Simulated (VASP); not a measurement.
# Geometry relaxation of ZnSe (part 2 of 2)

ZnSe (2 atoms in the cell); Kohn-Sham DFT of a periodic cell, PBEsol, VASP PAW PBE potentials, recommended, no spin polarisation (VASP 6.6.1); cutoff 600 eV, 8×8×8 k-mesh, Gaussian smearing of 0.03 eV. The structure derives from an entry of the Crystallography Open Database.

Geometry of the input (Å; fractional positions):
```
0.0000  2.8338  2.8338
2.8338  0.0000  2.8338
2.8338  2.8338  0.0000
Zn 0.0000  0.0000  0.0000
Se 0.2500  0.2500  0.2500
```

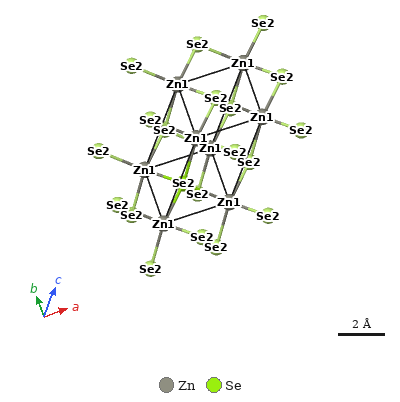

Fig. 1: The geometry at step 1 of the log (ball-and-stick view of the cell of the calculation, seen at an oblique angle; neighbours outside the cell are drawn fainter; atoms are numbered from 1 in the order of the input).

Parts of OUTCAR, continued:
```
   k-points           NKPTS =     29   k-points in BZ     NKDIM =     29   number of bands    NBANDS=     13
   number of dos      NEDOS =    301   number of ions     NIONS =      2
   total plane-waves  NPLWV =  32768
   dimension x,y,z NGX =    32 NGY =   32 NGZ =   32
   dimension x,y,z NGXF=    64 NGYF=   64 NGZF=   64
   ions per type =               1   1
   NGX,Y,Z   is equivalent  to a cutoff of  13.27, 13.27, 13.27 a.u.
   NGXF,Y,Z  is equivalent  to a cutoff of  26.55, 26.55, 26.55 a.u.
 SYSTEM =  ZnSe
   PREC   = accura    normal or accurate (medium, high low for compatibility)
   ISTART =      0    job   : 0-new  1-cont  2-samecut
   ICHARG =      2    charge: 1-file 2-atom 10-const
   ISPIN  =      1    spin polarized calculation?
   LNONCOLLINEAR =      F non collinear calculations
   LSORBIT =      F    spin-orbit coupling
   LASPH  =      T    aspherical Exc in radial PAW
   ENCUT  =  600.0 eV  44.10 Ry    6.64 a.u.   8.00  8.00  8.00*2*pi/ulx,y,z
   NELM   =     80;   NELMIN=  2; NELMDL= -5     # of ELM steps
   EDIFF  = 0.1E-05   stopping-criterion for ELM
   LREAL  =      F    real-space projection
   EDIFFG = -.1E-01   stopping-criterion for IOM
   NSW    =     90    number of steps for IOM
   IBRION =      2    ionic relax: 0-MD 1-quasi-New 2-CG
   NFREE  =      1    steps in history (QN), initial steepest desc. (CG)
   ISIF   =      3    stress and relaxation
   ISYM   =      2    0-nonsym 1-usesym 2-fastsym
   POTIM  = 0.5000    time-step for ionic-motion
   TEBEG  =    0.0;   TEEND  =   0.0 temperature during run
   PSTRESS=    0.0 pullay stress
   NELECT =      18.0000    total number of electrons
   NUPDOWN=      -1.0000    fix difference up-down
   EMIN   =  10.00;   EMAX   =-10.00  energy-range for DOS
   EFERMI =   0.00;   METHOD = LEGACY
   ISMEAR =     0;   SIGMA  =   0.03  broadening in eV -4-tet -1-fermi 0-gaus
   EFERMI_NEDOS =   21; number of points for ismear=-14 and -15
   IALGO  =     38    algorithm
   IMIX   =      4    mixing-type and parameters
     AMIX     =   0.40;   BMIX     =  1.00
     AMIX_MAG =   1.60;   BMIX_MAG =  1.00
  volume/ion in A,a.u.               =      22.76       153.57
  Fermi-wavevector in a.u.,A,eV,Ry     =   1.201673  2.270834 19.647073  1.444019
  Thomas-Fermi vector in A             =   2.337476
   LORBIT       =      0    0 simple, 1 ext, 2 COOP (PROOUT), +10 PAW based schemes
   GGA     = PS    functional components
   LHFCALC =     F    Hartree Fock is set to
   AEXX    =    0.0000 exact exchange contribution
   IVDW    =     0    specifies the selected vdW correction
   LEPSILON=     F    determine dielectric tensor
   LRPA    =     F    only Hartree local field effects (RPA)
 conjugate gradient relaxation of ions
 non-spin polarized calculation
 Gauss-broadening in eV      SIGMA  =   0.03
  energy-cutoff  :      600.00
  volume of cell :       45.51
 maximum number of plane-waves:      1540
   NGX = 17   NGY = 17   NGZ = 17

--------------------------------------- Ionic step        1  -------------------------------------------

 number of electron      17.9999991 magnetization

 Free energy of the ion-electron system (eV)
  ---------------------------------------------------
  ext. energy  EPLUGINS =         0.00000000
  ---------------------------------------------------
  free energy    TOTEN  =        -6.77138296 eV

  energy without entropy =       -6.77138296  energy(sigma->0) =       -6.77138296

------------------------ aborting loop because EDIFF is reached ----------------------------------------

  FORCE on cell =-STRESS in cart. coord.  units (eV):
  Direction    XX          YY          ZZ          XY          YZ          ZX
  --------------------------------------------------------------------------------------
  -------------------------------------------------------------------------------------
  Total       -0.2581473     -0.2581473     -0.2581473      0.0000000      0.0000000     -0.0000000
  in kB       -9.0874181     -9.0874181     -9.0874181      0.0000000      0.0000000     -0.0000000
  external PRESSURE =      -9.0874181 kB  Pullay stress =       0.0000000 kB

 VOLUME and BASIS-vectors are now :
 -----------------------------------------------------------------------------
  energy-cutoff  :      600.00
  volume of cell :       45.51
      direct lattice vectors                 reciprocal lattice vectors
     0.000000000  2.833800000  2.833800000    -0.176441527  0.176441527  0.176441527
     2.833800000  0.000000000  2.833800000     0.176441527 -0.176441527  0.176441527
     2.833800000  2.833800000  0.000000000     0.176441527  0.176441527 -0.176441527

 POSITION                                       TOTAL-FORCE (eV/Angst)
 -----------------------------------------------------------------------------------
      0.00000      0.00000      0.00000         0.000000      0.000000      0.000000
      1.41690      1.41690      1.41690        -0.000000     -0.000000     -0.000000
 -----------------------------------------------------------------------------------
    total drift:                                0.000001      0.000001      0.000001

  FREE ENERGIE OF THE ION-ELECTRON SYSTEM (eV)
  ---------------------------------------------------
  free  energy   TOTEN  =        -6.7713829579 eV

  energy  without entropy=       -6.7713829579  energy(sigma->0) =       -6.77138296

--------------------------------------- Ionic step        2  -------------------------------------------

 number of electron      17.9999985 magnetization

------------------------ aborting loop because EDIFF is reached ----------------------------------------

  FORCE on cell =-STRESS in cart. coord.  units (eV):
  Direction    XX          YY          ZZ          XY          YZ          ZX
  --------------------------------------------------------------------------------------
  -------------------------------------------------------------------------------------
  Total        0.1256527      0.1256527      0.1256527      0.0000000      0.0000000      0.0000000
  in kB        4.5069522      4.5069522      4.5069522      0.0000000      0.0000000      0.0000000
  external PRESSURE =       4.5069522 kB  Pullay stress =       0.0000000 kB

 VOLUME and BASIS-vectors are now :
 -----------------------------------------------------------------------------
  energy-cutoff  :      600.00
  volume of cell :       44.67
      direct lattice vectors                 reciprocal lattice vectors
     0.000000000  2.816154340  2.816154340    -0.177547087  0.177547087  0.177547087
     2.816154340  0.000000000  2.816154340     0.177547087 -0.177547087  0.177547087
     2.816154340  2.816154340 -0.000000000     0.177547087  0.177547087 -0.177547087

 POSITION                                       TOTAL-FORCE (eV/Angst)
 -----------------------------------------------------------------------------------
      0.00000      0.00000      0.00000        -0.000000     -0.000000     -0.000000
      1.40808      1.40808      1.40808         0.000000      0.000000      0.000000
 -----------------------------------------------------------------------------------
    total drift:                                0.000000      0.000000      0.000000

  FREE ENERGIE OF THE ION-ELECTRON SYSTEM (eV)
  ---------------------------------------------------
  free  energy   TOTEN  =        -6.7730713438 eV

  energy  without entropy=       -6.7730713438  energy(sigma->0) =       -6.77307134

--------------------------------------- Ionic step        3  -------------------------------------------

 number of electron      17.9999986 magnetization

 Free energy of the ion-electron system (eV)
  ---------------------------------------------------
  ext. energy  EPLUGINS =         0.00000000
  ---------------------------------------------------
  free energy    TOTEN  =        -6.77324114 eV

  energy without entropy =       -6.77324114  energy(sigma->0) =       -6.77324114

 E-fermi :   1.7391     XC(G=0):  -9.5897     alpha+bet : -7.3062

 val. band max:        1.6082360539   @ k =   0.0000   0.0000   0.0000
 cond. band min:       2.8344949627   @ k =   0.0000   0.0000   0.0000
 fundamental gap:      1.2262589088
 Fermi energy:         1.7390871907

 k-point     1 :       0.0000    0.0000    0.0000
  band No.  band energies     occupation
      1     -11.7685      2.00000
      2      -5.0013      2.00000
      3      -5.0013      2.00000
      4      -5.0013      2.00000
      5      -4.6170      2.00000
      6      -4.6170      2.00000
      7       1.6082      2.00000
      8       1.6082      2.00000
      9       1.6082      2.00000
     10       2.8345      0.00000
     11       7.3353      0.00000
     12       7.3353      0.00000
     13       7.3353      0.00000

 k-point     2 :       0.1250    0.0000    0.0000
  band No.  band energies     occupation
      1     -11.6642      2.00000
      2      -4.9964      2.00000
      3      -4.9848      2.00000
      4      -4.9848      2.00000
      5      -4.6185      2.00000
      6      -4.6185      2.00000
      7       0.2489      2.00000
      8       1.4502      2.00000
      9       1.4502      2.00000
     10       3.8445      0.00000
     11       7.2726      0.00000
     12       7.5959      0.00000
     13       7.5959      0.00000

 k-point     3 :       0.2500    0.0000    0.0000
  band No.  band energies     occupation
      1     -11.3927      2.00000
      2      -4.9488      2.00000
      3      -4.9488      2.00000
      4      -4.9457      2.00000
      5      -4.6171      2.00000
      6      -4.6171      2.00000
      7      -1.5137      2.00000
      8       1.1142      2.00000
      9       1.1142      2.00000
     10       4.2980      0.00000
     11       7.9778      0.00000
     12       7.9778      0.00000
     13       8.1105      0.00000

 k-point     4 :       0.3750    0.0000    0.0000
  band No.  band energies     occupation
      1     -11.0864      2.00000
      2      -4.9200      2.00000
      3      -4.9200      2.00000
      4      -4.7505      2.00000
      5      -4.6060      2.00000
      6      -4.6059      2.00000
      7      -2.9878      2.00000
      8       0.8229      2.00000
      9       0.8229      2.00000
     10       4.1641      0.00000
     11       7.9823      0.00000
     12       7.9823      0.00000
     13       9.5532      0.00000

 k-point     5 :       0.5000    0.0000    0.0000
  band No.  band energies     occupation
      1     -10.9466      2.00000
      2      -4.9108      2.00000
      3      -4.9108      2.00000
      4      -4.5978      2.00000
      5      -4.5978      2.00000
      6      -4.4538      2.00000
      7      -3.7653      2.00000
      8       0.7116      2.00000
      9       0.7116      2.00000
     10       4.0770      0.00000
     11       7.9086      0.00000
     12       7.9086      0.00000
     13      10.0502      0.00000

 [... the levels of 18 k-points are left out ...]

 k-point    24 :      -0.3750    0.2500    0.1250
  band No.  band energies     occupation
      1     -10.8096      2.00000
      2      -4.8969      2.00000
      3      -4.8562      2.00000
      4      -4.6529      2.00000
      5      -4.6102      2.00000
      6      -4.4010      2.00000
      7      -3.4113      2.00000
      8      -0.8845      2.00000
      9       0.0901      2.00000
     10       5.8074      0.00000
     11       7.0234      0.00000
     12       8.9811      0.00000
     13      10.2159      0.00000

 [... further k-points ...]

------------------------ aborting loop because EDIFF is reached ----------------------------------------

  FORCE on cell =-STRESS in cart. coord.  units (eV):
  Direction    XX          YY          ZZ          XY          YZ          ZX
  --------------------------------------------------------------------------------------
  -------------------------------------------------------------------------------------
  Total        0.0026510      0.0026510      0.0026510      0.0000000     -0.0000000     -0.0000000
  in kB        0.0946308      0.0946308      0.0946308      0.0000000     -0.0000000     -0.0000000
  external PRESSURE =       0.0946308 kB  Pullay stress =       0.0000000 kB

 VOLUME and BASIS-vectors are now :
 -----------------------------------------------------------------------------
  energy-cutoff  :      600.00
  volume of cell :       44.88
      direct lattice vectors                 reciprocal lattice vectors
     0.000000000  2.820664609  2.820664609    -0.177263188  0.177263188  0.177263188
     2.820664609  0.000000000  2.820664609     0.177263188 -0.177263188  0.177263188
     2.820664609  2.820664609 -0.000000000     0.177263188  0.177263188 -0.177263188

 POSITION                                       TOTAL-FORCE (eV/Angst)
 -----------------------------------------------------------------------------------
      0.00000      0.00000      0.00000        -0.000000     -0.000000     -0.000000
      1.41033      1.41033      1.41033         0.000000      0.000000      0.000000
 -----------------------------------------------------------------------------------
    total drift:                                0.000001      0.000001      0.000000

  FREE ENERGIE OF THE ION-ELECTRON SYSTEM (eV)
  ---------------------------------------------------
  free  energy   TOTEN  =        -6.7732411403 eV

  energy  without entropy=       -6.7732411403  energy(sigma->0) =       -6.77324114

 reached required accuracy - stopping structural energy minimisation
```

CONTCAR:
```
ZnSe
   1.00000000000000
     0.0000000000000000    2.8206646091566521    2.8206646091566521
     2.8206646091566521    0.0000000000000000    2.8206646091566521
     2.8206646091566521    2.8206646091566521   -0.0000000000000000
  Zn              Se
     1     1
Direct
     0.0000000000000000    0.0000000000000000    0.0000000000000000
     0.2500000000000000    0.2500000000000000    0.2500000000000000

  0.00000000E+00  0.00000000E+00  0.00000000E+00
  0.00000000E+00  0.00000000E+00  0.00000000E+00
```

Trajectory as extended XYZ (Å, eV, eV/Å), 3 frames, from step=0 to step=2:
```
2
Lattice="0.0000 2.8338 2.8338 2.8338 0.0000 2.8338 2.8338 2.8338 0.0000" Properties=species:S:1:pos:R:3:forces:R:3 step=0 energy=-6.77138
Zn    0.0000    0.0000    0.0000    0.0000   0.0000   0.0000
Se    1.4169    1.4169    1.4169    0.0000   0.0000   0.0000
2
Lattice="0.0000 2.8162 2.8162 2.8162 0.0000 2.8162 2.8162 2.8162 -0.0000" Properties=species:S:1:pos:R:3:forces:R:3 step=1 energy=-6.77307
Zn    0.0000    0.0000    0.0000    0.0000   0.0000   0.0000
Se    1.4081    1.4081    1.4081    0.0000   0.0000   0.0000
2
Lattice="0.0000 2.8207 2.8207 2.8207 0.0000 2.8207 2.8207 2.8207 -0.0000" Properties=species:S:1:pos:R:3:forces:R:3 step=2 energy=-6.77324
Zn    0.0000    0.0000    0.0000    0.0000   0.0000   0.0000
Se    1.4103    1.4103    1.4103    0.0000   0.0000   0.0000
```

Timing: the PBEsol cell relaxation behind this (2 atoms in its input) needed 45 s on one MPI rank of AMD EPYC 7R13 (Zen 3). The command was `mpirun -np 1 vasp_std > vasp.out`. The host was shared with other jobs.
